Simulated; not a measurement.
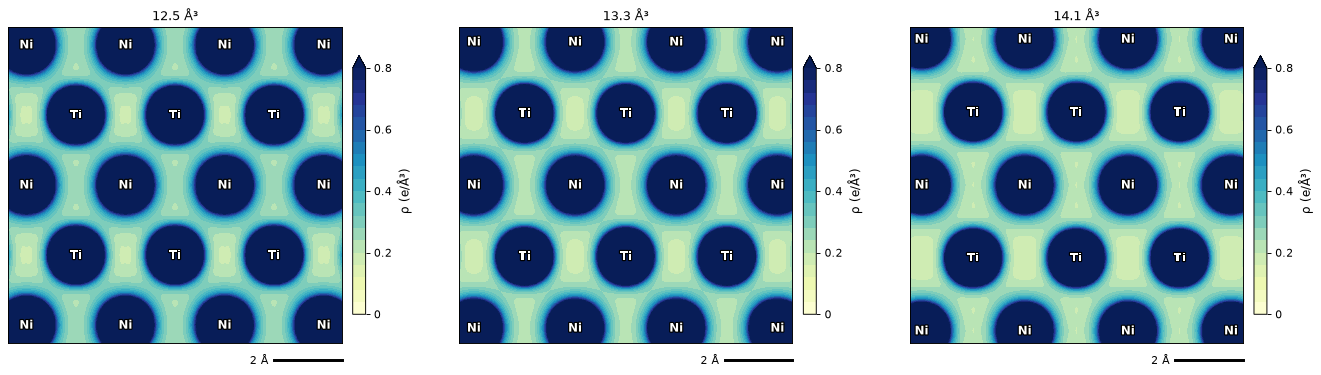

TiNi. The valence electron density of cells scaled evenly to different volumes (given per atom above each panel), on the (011) plane of each (indices in the axes of the cell below), at one length scale and on one colour scale.

A structure from a database of computed crystals, not necessarily the ambient phase; the program warned that a starting moment wasn't kept; spin-polarised, but the moments vanished.

Theory: Kohn-Sham DFT of a periodic cell, PBEsol, built-in PAW.

The density is the valence pseudo-density of a PAW calculation; it isn't the true density close to the nuclei.

The largest cell:

```
CELL_PARAMETERS angstrom
3.04667 0.00000 0.00000
0.00000 3.04667 0.00000
0.00000 0.00000 3.04667
ATOMIC_POSITIONS crystal
Ni 0.00000 0.00000 0.00000
Ti 0.50000 0.50000 0.50000
```

| volume (Å³/atom) | Ti–Ni contact in the plane (Å) | ρ at its midpoint (e/Å³) | pressure (GPa) | 
| --- | --- | --- | --- |
| 12.54 | 2.535 | 0.307 | 8.4 | 
| 12.81 | 2.553 | ? | ? | 
| 13.34 | 2.588 | 0.282 | −3.1 | 
| 14.14 | 2.638 | 0.259 | −11.4 | 

Question: What values belong in the row with question marks?

Answer: Over the known rows ln ρ falls by 1.65 per Å of Ti–Ni distance (a least-squares line), which gives 0.298 e/Å³ at 2.553 Å; the calculation gives 0.298 e/Å³. For the pressure, a straight line in volume between the neighbouring rows gives 4.5 GPa; the calculation gives 4.2, lower because pressure rises ever faster on compression.

Cost: 4 timed runs behind this (PBEsol single point; inputs of 2 atoms) took 2.7 to 3.4 s of wall time each, on 2 threads of Arm Neoverse V1. Launch command: `dft run input.yaml --threads 2 --pin off --max-ram 5632MiB --backend cpu --events-out ev --progress --plain --runs-dir out`. The hosts were shared, and the program was a development build.
